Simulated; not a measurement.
## GW calculation of F

F (C2/c, 4 atoms in the cell), computed with G0W0 on r2SCAN, plane waves, PAW, no spin polarisation.

The structure derives from a Materials Project entry. The geometry comes from this level: r2scan-rvv10. It belongs to a series of runs on one base structure; here: frequency model. Figures and captions count atoms from 1; the log counts them from 0 in places.

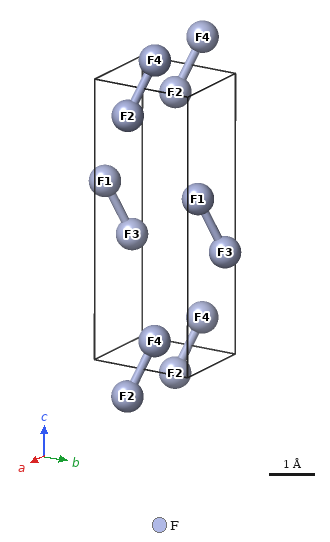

Fig. 1: The structure as given in the input (ball-and-stick view of the cell of the calculation, seen slightly off an axis; atoms are numbered from 1 in the order of the input). Near neighbours in the crystal (not all of them lie inside the picture): F has 1 F at 1.40 Å.

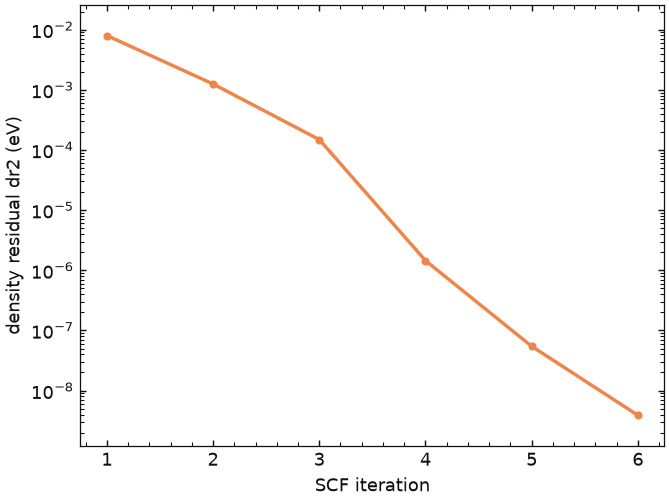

Fig. 2: Convergence of the self-consistent field: density residual dr2 against the SCF iteration. The residual falls at every step.

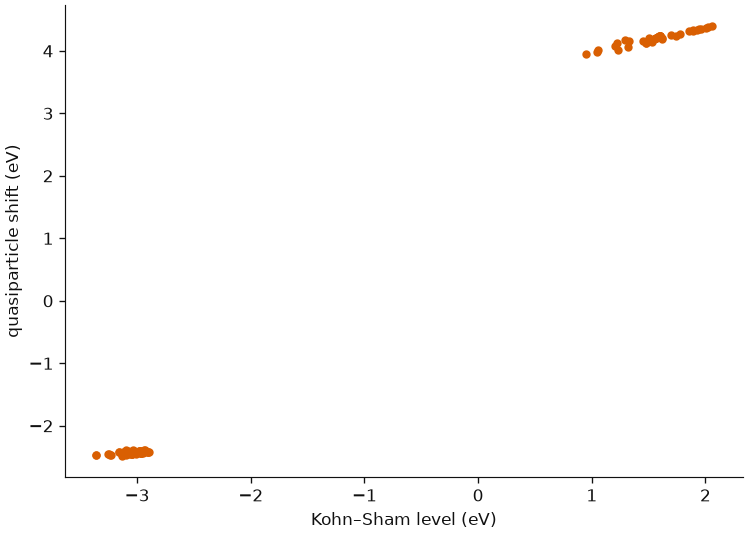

Fig. 3: Quasiparticle corrections (linearised) against the Kohn–Sham levels, for the bands and k-points computed. On this mesh the gap goes from 3.84 to 10.16 eV.

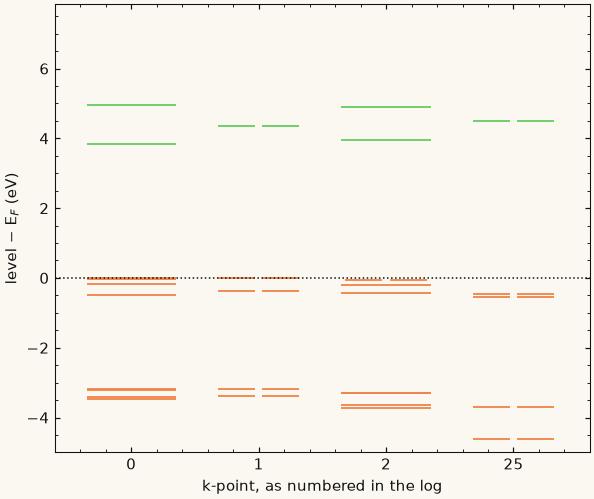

Fig. 4: Kohn–Sham levels near the Fermi level (dotted) at the few k-points that the log prints; levels within 0.02 eV of each other stand side by side. Among these points the highest filled and lowest empty levels are 3.84 eV apart, which is the gap on the mesh.

These pictures come from the run below.

**Input file**
```yaml
crystal:
  lattice:
    - [2.4590846322, -1.6304915448, 0.1027363721]
    - [2.4590846322, 1.6304915448, 0.1027363721]
    - [-0.2949133254, 0.0, 6.4767023884]
  atoms:
    - { symbol: F, position: [0.5962743364, 0.9035515038, 0.5965946333] }
    - { symbol: F, position: [0.0964484962, 0.4037256636, 0.9034053667] }
    - { symbol: F, position: [0.4037256636, 0.0964484962, 0.4034053667] }
    - { symbol: F, position: [0.9035515038, 0.5962743364, 0.0965946333] }
kpoints:
  mp_grid: { grid: [6, 6, 2] }
hamiltonian:
  xc: r2scan
scf:
  occupations: { method: fixed }
gw:
  n_empty_bands: 195
  ecut_chi: 140
  qp_bands: [v2, c2]
  qp_kpoints: band_edges
  screening: { model: godby_needs }
```

Launched with:
```bash
dft run input.yaml --threads 2 --pin off --max-ram 3686MiB --backend cpu --events-out ev --progress --plain --runs-dir out
```

**Log**
```
Engine: dft, aarch64-unknown-linux-gnu
Pseudopotentials: kind: paw
Pseudopotential: F, paw, valence charge 7, recommended cutoff 500 eV (meta_gga), F.paw
Functional definition: r2SCAN
  parameter k0 = 0.174
  parameter k1 = 0.065
  parameter a1 = 4.9479
  exchange = r2scan_x(k0 = k0, k1 = k1, a1 = a1)
  correlation = r2scan_c
Crystal: 4 atoms, lattice volume = 52.036 Å³
Basis set: ecut = 500 eV, 1311 PW (Γ), exchange–correlation on 96×96×192 points (64 copies of the dense FFT grid, shifted against one another)
Bands: 18, of which v1, the nominal top of the filled ones, is band 14 counted from 1 (13 counted from 0)
Symmetry: 4 space group operations
Space group: C2/c (ITA 15), of the structure as read, at distance tolerance 3.7e-5 Å
k-points: 26 of 72
Non-local potential: F, projectors of the file, l = 0: 2, l = 1: 2, l = 2: 1
PAW form: soft (Blöchl's): semilocal exchange-correlation on the pseudo side does not see the compensation charge
PAW frozen core: F, regenerated for the run's functional (the file was generated under x = pbe(κ = 0.804, μ = 0.2195149727645171), c = pbe(β = 0.06672455060314922))
PAW one-centre angular grid: F, 302 points (default); XC on 160 Gauss nodes
Initial density: superposition of atomic densities (neutral atoms: chi_scale 0, normalization atom), corrected by the library's trained network
Initial wavefunctions: pseudopotential atomic-orbital guess
Functional: x = r2scan, c = r2scan; τ floored in thin density (d = 2e-4 eV/Å³)
SCF iter   1: F=—  HF=-3227.583391 eV  |F-HF|=—  |Δ(HF+E_count)|=         —  Δρ=7.08e-3  dr2=7.99e-3  dr2_τ=2.32e-1  ethr=1.77e-3  ⟨swp⟩=4.9  Hψ=1948  notcnv=0  defer=52
preconditioner: auto → none  [insulator: Δε(μ)=3.804 eV  Ē_g=18.381 eV  n_scr=8 (ndim 8)  ℏωp=27.2 eV  f_vac=0.194  ε∞_Penn≈3.2]
SCF iter   2: F=—  HF=-3227.603610 eV  |F-HF|=—  |Δ(HF+E_count)|=   2.02e-2  Δρ=3.63e-3  dr2=1.25e-3  dr2_τ=5.01e-4  ethr=2.85e-5  ⟨swp⟩=2.0  Hψ=1092  notcnv=0  defer=52
SCF iter   3: F=—  HF=-3227.604344 eV  |F-HF|=—  |Δ(HF+E_count)|=   7.34e-4  Δρ=9.21e-4  dr2=1.49e-4  dr2_τ=4.14e-5  ethr=4.47e-6  ⟨swp⟩=3.0  Hψ=884  notcnv=0  defer=52
SCF iter   4: F=—  HF=-3227.604404 eV  |F-HF|=—  |Δ(HF+E_count)|=   5.98e-5  Δρ=8.62e-5  dr2=1.45e-6  dr2_τ=6.92e-7  ethr=5.31e-7  ⟨swp⟩=2.0  Hψ=780  notcnv=0  defer=52
iter 5 did not close the SCF: its close was put off for the readings that it lacked (scf_convergence_deferred on its scf_iter line)
SCF iter   5: F=-3227.604405 eV  HF=-3227.604405 eV  |F-HF|=4.56e-8  |Δ(HF+E_count)|=   1.22e-6  Δρ=1.94e-5  dr2=5.46e-8  dr2_τ=2.55e-8  ethr=5.19e-9  ⟨swp⟩=2.0  Hψ=816  notcnv=0
SCF iter   6: F=-3227.604405 eV  HF=-3227.604405 eV  |F-HF|=1.55e-9  |Δ(HF+E_count)|=   6.14e-8  Δρ=4.74e-6  dr2=3.89e-9  dr2_τ=1.61e-9  ethr=1.95e-10  ⟨swp⟩=3.0  Hψ=1780  notcnv=0
SCF 1 converged in 6 iterations: F = -3227.604405 eV  dr2 = 3.89e-9
  greatest PAW one-centre occupation: 0.942 electrons in one spin orbital (limit 2), on the F atom at site 3 (counted from 0), in its partial waves of l = 0
NSCF: frozen V_eff on 26 k-points
G₀W₀ screening: q 1/26
G₀W₀ screening: q 2/26 (q-point 3)
G₀W₀ screening: q 3/26 (q-point 4)
G₀W₀ screening: q 4/26 (q-point 5)
G₀W₀ screening: q 5/26 (q-point 6)
G₀W₀ screening: q 6/26 (q-point 11)
G₀W₀ screening: q 7/26 (q-point 12)
G₀W₀ screening: q 8/26 (q-point 13)
G₀W₀ screening: q 9/26 (q-point 14)
G₀W₀ screening: q 10/26 (q-point 15)
G₀W₀ screening: q 11/26 (q-point 16)
G₀W₀ screening: q 12/26 (q-point 21)
G₀W₀ screening: q 13/26 (q-point 22)
G₀W₀ screening: q 14/26 (q-point 7)
G₀W₀ screening: q 15/26 (q-point 8)
G₀W₀ screening: q 16/26 (q-point 9)
G₀W₀ screening: q 17/26 (q-point 10)
G₀W₀ screening: q 18/26 (q-point 17)
G₀W₀ screening: q 19/26 (q-point 18)
G₀W₀ screening: q 20/26 (q-point 19)
G₀W₀ screening: q 21/26 (q-point 20)
G₀W₀ screening: q 22/26 (q-point 23)
G₀W₀ screening: q 23/26 (q-point 24)
G₀W₀ screening: q 24/26 (q-point 2)
G₀W₀ screening: q 25/26
G₀W₀ screening: q 26/26
G₀W₀ self-energy: k 1/26
G₀W₀ self-energy: k 2/26
G₀W₀ self-energy: k 3/26
G₀W₀ self-energy: k 4/26
G₀W₀ self-energy: k 5/26
G₀W₀ self-energy: k 6/26
G₀W₀ self-energy: k 7/26
G₀W₀ self-energy: k 8/26
G₀W₀ self-energy: k 9/26
G₀W₀ self-energy: k 10/26
G₀W₀ self-energy: k 11/26
G₀W₀ self-energy: k 12/26
G₀W₀ self-energy: k 13/26
G₀W₀ self-energy: k 14/26
G₀W₀ self-energy: k 15/26
G₀W₀ self-energy: k 16/26
G₀W₀ self-energy: k 17/26
G₀W₀ self-energy: k 18/26
G₀W₀ self-energy: k 19/26
G₀W₀ self-energy: k 20/26
G₀W₀ self-energy: k 21/26
G₀W₀ self-energy: k 22/26
G₀W₀ self-energy: k 23/26
G₀W₀ self-energy: k 24/26
G₀W₀ self-energy: k 25/26
G₀W₀ self-energy: k 26/26
NSCF: frozen V_eff on 1 k-points
NSCF: frozen V_eff on 1 k-points
NSCF: frozen V_eff on 1 k-points
SCF converged after 6 iterations
Free energy (F): -3227.604405 eV
Harris-Foulkes:  -3227.604405 eV  (|F-HF|=1.55e-9)
Internal energy: -3227.604405 eV  (E = F + TS)
E sigma→0 (E₀):  -3227.604405 eV
Fermi energy:    -2.894673 eV
--- Per-component energies (eV) ---
  E_band       = -321.728366
  E_kinetic    = 813.771050
  E_local      = -2593.637110  (includes V_loc(G=0)·N_el)
  E_nonlocal   = 291.755149
  E_hartree    = 928.426553
  E_xc         = -309.615516
  E_vxc        = -455.363142  (∫ρ·V_xc dr)
  E_paw        = -806.294612  (= ΣΔE_a)
  E_vpaw       = -269.473718  (= ΣTr[D̂ρ^β])
  E_aug_tail   = 0.003812  (compensation charges beyond the density's cutoff)
  E_vtau       = 34.359505  (kinetic-family band-sum trace: ∫τ·v_τ [+ j·A + Jᵃ·Aᵃ] dr)
  E_ewald      = -1551.888165
  E_core_change = -0.125566  (= ΣΔE_core)
  E_smearing   = -0.000000  (= −TS)
  E_closure    = -0.000000  (closes the sum)
  Σ components = -3227.604405   (vs F -3227.604405, Δ=0.00e0)
--- Band table (eV; the first three rows and the last of 26) ---
  k-point 0: bands = ["-29.2429", "-29.0436", "-22.7324", "-22.1914", "-9.6032", "-8.5557", "-6.3547", "-6.3072", "-6.0989", "-6.0647", "-3.3835", "-3.0750", "-2.9158", "-2.8947", "0.9481", "2.0559", "8.1264", "10.7431"]
  k-point 1: bands = ["-29.1461", "-29.1461", "-22.4635", "-22.4635", "-9.1178", "-9.1178", "-6.2724", "-6.2724", "-6.0819", "-6.0819", "-3.2630", "-3.2630", "-2.9053", "-2.9053", "1.4732", "1.4732", "9.1232", "9.1232"]
  k-point 2: bands = ["-29.1884", "-29.0147", "-22.6862", "-22.2187", "-9.5635", "-8.6287", "-6.6174", "-6.5388", "-6.2021", "-6.1809", "-3.3175", "-3.1020", "-2.9678", "-2.9622", "1.0446", "2.0044", "8.8796", "11.4650"]
  k-point 25: bands = ["-28.9264", "-28.9264", "-22.3359", "-22.3359", "-9.0151", "-9.0151", "-7.5175", "-7.5175", "-6.5817", "-6.5817", "-3.4450", "-3.4450", "-3.3606", "-3.3606", "1.6010", "1.6010", "13.9775", "13.9775"]
--- G₀W₀: ω_p = 27.2387 eV, 72 q-points, 195 empty bands' worth ---
  eigenvalues of the whole cell's RPA ε∞ on this k-mesh (on a slab, of 1 + 4πα/V) = 1.5056, 1.6831, 2.2337; static W/v taken at q = 0 is 0.537722
  GN-PPA: 1009124/2753507 pairs with Re ω̃² < 0 across q-mesh
  bands read: the sum over 209 bands ends inside a degenerate multiplet in 4 slots, whose members it reads at an even weight; the widest, k=1: bands 209 to 210 (counted from 1) at 1/2 each
  gw.qp_kpoints: band_edges: 26 of 26 stored k-points solved, in 1 pass; an edge of the gap read off the rows below is read off those points alone
  `?` marks the rows in doubt; gw_qp.tsv's column doubts and the gw_qp event give each row's grounds
    ik  band        ε_KS         Σx   Σc(E_QP)       V_xc       Z   E_QP_lin       E_QP  E_QP is
     0    13     -2.9158   -34.3094     5.6306   -26.2898  0.8280    -5.3305    -5.3048  root
     0    14     -2.8947   -34.2829     5.6285   -26.2540  0.8283    -5.3221    -5.2951  root
     0    15      0.9481   -16.5172    -3.4178   -23.8504  0.8409     4.9060     4.8634  root
     0    16      2.0559   -17.6601    -3.9110   -25.9409  0.8269     6.4480     6.4257  root
     1    13     -2.9053   -34.2965     5.6305   -26.2716  0.8282    -5.3269    -5.2998  root
     1    14     -2.9053   -34.2965     5.6305   -26.2716  0.8282    -5.3269    -5.2998  root
     1    15      1.4732   -16.9436    -3.6624   -24.6416  0.8361     5.5938     5.5088  root
     1    16      1.4732   -16.9436    -3.6624   -24.6416  0.8361     5.5938     5.5088  root
     2    13     -2.9678   -34.1655     5.6173   -26.1464  0.8281    -5.3961    -5.3697  root
     2    14     -2.9622   -34.1644     5.6195   -26.1398  0.8282    -5.3948    -5.3674  root
     2    15      1.0446   -16.6864    -3.4328   -24.0434  0.8400     5.0210     4.9688  root
     2    16      2.0044   -17.6494    -3.8828   -25.8691  0.8281     6.3780     6.3414  root
     3    13     -2.9674   -34.1721     5.6214   -26.1442  0.8282    -5.4000    -5.3739  root
     3    14     -2.9635   -34.1784     5.6227   -26.1514  0.8281    -5.3949    -5.3679  root
     3    15      1.5083   -17.0859    -3.6789   -24.8238  0.8353     5.6593     5.5673  root
     3    16      1.5091   -17.0878    -3.6789   -24.8266  0.8352     5.6602     5.5689  root
     4    13     -3.0240   -34.0466     5.6089   -26.0352  0.8277    -5.4540    -5.4265  root
     4    14     -2.9668   -34.1043     5.5895   -26.1434  0.8275    -5.3652    -5.3382  root
     4    15      1.3163   -17.1931    -3.5026   -24.6895  0.8367     5.3820     5.3100  root
     4    16      1.8561   -17.6249    -3.7839   -25.6638  0.8306     6.1667     6.1111  root
     5    13     -2.9761   -34.1327     5.6024   -26.1488  0.8274    -5.3831    -5.3575  root
     5    14     -2.9709   -34.1408     5.6047   -26.1569  0.8274    -5.3776    -5.3501  root
     5    15      1.5614   -17.2455    -3.7176   -25.0663  0.8340     5.7653     5.6647  root ?
     5    16      1.5630   -17.2480    -3.7215   -25.0704  0.8338     5.7665     5.6640  root ?
     6    13     -2.9873   -34.0613     5.5895   -26.0960  0.8275    -5.3895    -5.3632  root
     6    14     -2.9814   -34.0721     5.5919   -26.1066  0.8275    -5.3831    -5.3550  root
     6    15      1.6194   -17.5316    -3.6589   -25.2974  0.8327     5.8147     5.7262  root
     6    16      1.6213   -17.5337    -3.6612   -25.3013  0.8333     5.8208     5.7277  root
     7    13     -2.9386   -34.1852     5.5972   -26.2206  0.8272    -5.3321    -5.3060  root
     7    14     -2.9342   -34.1922     5.5993   -26.2278  0.8272    -5.3273    -5.2994  root
     7    15      1.5800   -17.2733    -3.7436   -25.1364  0.8335     5.8071     5.6996  root ?
     7    16      1.5820   -17.2760    -3.7456   -25.1411  0.8333     5.8086     5.7014  root ?
     8    13     -3.0827   -33.8894     5.5720   -25.9339  0.8271    -5.4935    -5.4662  root
     8    14     -2.9451   -34.2049     5.6264   -26.1692  0.8283    -5.3813    -5.3543  root
     8    15      1.0545   -16.7725    -3.4589   -24.1883  0.8393     5.0665     5.0115  root
     8    16      2.0233   -17.6255    -3.8928   -25.8741  0.8278     6.4060     6.3791  root
     9    13     -3.0190   -34.0866     5.6185   -26.0562  0.8280    -5.4576    -5.4309  root
     9    14     -3.0161   -34.0916     5.6179   -26.0613  0.8280    -5.4540    -5.4285  root
     9    15      1.5187   -17.1007    -3.6958   -24.8580  0.8352     5.6803     5.5802  root ?
     9    16      1.5194   -17.1036    -3.6936   -24.8626  0.8350     5.6811     5.5849  root
    10    13     -3.0491   -33.9527     5.5779   -25.9971  0.8271    -5.4529    -5.4268  root
    10    14     -3.0057   -34.1121     5.6216   -26.0714  0.8281    -5.4506    -5.4249  root
    10    15      1.2061   -17.0077    -3.5257   -24.5337  0.8376     5.2803     5.2064  root
    10    16      1.9459   -17.5917    -3.8452   -25.7488  0.8290     6.2958     6.2578  root
    11    13     -3.0861   -33.9695     5.6108   -25.9506  0.8275    -5.5222    -5.4944  root
    11    14     -3.0830   -33.9752     5.6110   -25.9554  0.8274    -5.5190    -5.4918  root
    11    15      1.5634   -17.2339    -3.7278   -25.0546  0.8342     5.7661     5.6564  root ?
    11    16      1.5646   -17.2361    -3.7272   -25.0585  0.8339     5.7664     5.6597  root ?
    12    13     -3.0404   -33.8875     5.5586   -25.9638  0.8271    -5.4312    -5.4054  root
    12    14     -3.0096   -34.1261     5.6197   -26.1009  0.8277    -5.4408    -5.4151  root
    12    15      1.4497   -17.3358    -3.6028   -25.0248  0.8347     5.6094     5.5359  root
    12    16      1.7787   -17.5676    -3.7259   -25.5037  0.8313     6.0452     5.9889  root ?
    13    13     -3.0390   -34.0147     5.5920   -26.0375  0.8271    -5.4503    -5.4241  root
    13    14     -3.0382   -34.0148     5.5933   -26.0376  0.8271    -5.4499    -5.4222  root
    13    15      1.5888   -17.2926    -3.7461   -25.1613  0.8333     5.8189     5.7115  root ?
    13    16      1.5904   -17.2947    -3.7496   -25.1649  0.8336     5.8223     5.7110  root ?
    14    13     -3.0941   -33.7631     5.5501   -25.8427  0.8271    -5.4912    -5.4645  root
    14    14     -2.9955   -34.1411     5.6161   -26.1266  0.8278    -5.4199    -5.3940  root
    14    15      1.5290   -17.4534    -3.5714   -25.0844  0.8342     5.6638     5.5887  root
    14    16      1.7008   -17.5738    -3.7225   -25.4660  0.8320     5.9533     5.8704  root
    15    13     -3.0258   -33.9919     5.5732   -26.0394  0.8272    -5.4311    -5.4051  root
    15    14     -3.0240   -33.9938     5.5745   -26.0415  0.8272    -5.4294    -5.4019  root
    15    15      1.5781   -17.2698    -3.7408   -25.1272  0.8336     5.8022     5.6947  root ?
    15    16      1.5791   -17.2711    -3.7418   -25.1295  0.8333     5.8022     5.6957  root ?
    16    13     -3.1289   -33.8254     5.6047   -25.7728  0.8285    -5.6050    -5.5768  root
    16    14     -2.9709   -34.2190     5.6301   -26.1880  0.8280    -5.3985    -5.3719  root
    16    15      1.2338   -17.0408    -3.4563   -24.4374  0.8380     5.2448     5.1740  root
    16    16      1.8934   -17.6504    -3.8205   -25.7386  0.8297     6.2217     6.1611  root ?
    17    13     -3.0491   -34.0272     5.6168   -25.9844  0.8282    -5.5010    -5.4752  root
    17    14     -3.0491   -34.0272     5.6168   -25.9844  0.8282    -5.5010    -5.4752  root
    17    15      1.5427   -17.1989    -3.7024   -24.9892  0.8344     5.7280     5.6307  root
    17    16      1.5427   -17.1989    -3.7024   -24.9892  0.8344     5.7280     5.6307  root
    18    13     -3.1075   -33.8798     5.5859   -25.9010  0.8269    -5.5271    -5.5005  root
    18    14     -3.0456   -34.0605     5.6249   -26.0078  0.8280    -5.5006    -5.4734  root
    18    15      1.2243   -17.0199    -3.5721   -24.6385  0.8369     5.3442     5.2708  root
    18    16      1.9588   -17.5556    -3.8633   -25.7422  0.8281     6.3154     6.2822  root
    19    13     -3.2357   -33.7189     5.6040   -25.6813  0.8269    -5.6980    -5.6692  root
    19    14     -3.2285   -33.7315     5.6046   -25.6943  0.8272    -5.6904    -5.6611  root
    19    15      1.5803   -17.2361    -3.7556   -25.0949  0.8339     5.8012     5.6835  root ?
    19    16      1.5807   -17.2378    -3.7583   -25.0979  0.8336     5.8006     5.6826  root ?
    20    13     -3.0938   -33.8791     5.5793   -25.9192  0.8268    -5.5014    -5.4744  root
    20    14     -3.0709   -34.0370     5.6268   -25.9815  0.8278    -5.5276    -5.4996  root
    20    15      1.3292   -17.1197    -3.6121   -24.8243  0.8358     5.4906     5.4218  root
    20    16      1.8876   -17.5343    -3.8072   -25.6298  0.8293     6.2115     6.1759  root
    21    13     -3.2522   -33.6474     5.5831   -25.6461  0.8267    -5.7006    -5.6704  root
    21    14     -3.2479   -33.6557     5.5841   -25.6532  0.8268    -5.6966    -5.6662  root
    21    15      1.5994   -17.2832    -3.7633   -25.1713  0.8334     5.8380     5.7242  root ?
    21    16      1.5999   -17.2842    -3.7651   -25.1730  0.8332     5.8377     5.7236  root ?
    22    13     -3.0965   -33.7415     5.5413   -25.8387  0.8269    -5.4850    -5.4580  root
    22    14     -3.0550   -34.0807     5.6299   -26.0285  0.8278    -5.5052    -5.4774  root
    22    15      1.5050   -17.3590    -3.6643   -25.1391  0.8340     5.7060     5.6208  root
    22    16      1.7391   -17.5373    -3.7070   -25.4206  0.8318     5.9832     5.9155  root
    23    13     -3.1625   -33.7258     5.5493   -25.7884  0.8268    -5.5803    -5.5507  root
    23    14     -3.1625   -33.7258     5.5493   -25.7884  0.8268    -5.5803    -5.5507  root
    23    15      1.5995   -17.3051    -3.7570   -25.1922  0.8330     5.8389     5.7296  root ?
    23    16      1.5995   -17.3051    -3.7570   -25.1922  0.8330     5.8389     5.7296  root ?
    24    13     -3.1212   -33.8736     5.5932   -25.8830  0.8268    -5.5460    -5.5186  root
    24    14     -3.0948   -33.9950     5.6272   -25.9337  0.8278    -5.5585    -5.5289  root
    24    15      1.2918   -17.0582    -3.6241   -24.7820  0.8360     5.4615     5.3916  root
    24    16      1.9266   -17.5201    -3.8451   -25.6765  0.8271     6.2649     6.2379  root
    25    13     -3.3606   -33.4480     5.5761   -25.4391  0.8266    -5.8261    -5.7935  root
    25    14     -3.3606   -33.4480     5.5761   -25.4391  0.8266    -5.8261    -5.7935  root
    25    15      1.6010   -17.2536    -3.7769   -25.1556  0.8335     5.8441     5.7261  root ?
    25    16      1.6010   -17.2536    -3.7769   -25.1556  0.8335     5.8441     5.7261  root ?
```

**Results in brief**

```tsv
quantity	value
outcome	converged
space group (tolerance 0.01 Å)	C2/c (15)
electrons treated	28
free energy	−3227.6044 eV
Fermi energy	−2.895 eV
gap on the k-point mesh	3.84 eV
quasiparticle gap on the mesh	10.16 eV
hardware	2 threads of Arm Neoverse V1, 24 GiB of memory available, shared host
wall time	4.6 min (CPU time 9.2 min)
peak memory	0.73 GiB
```

The GW levels are not extrapolated in basis or mesh.
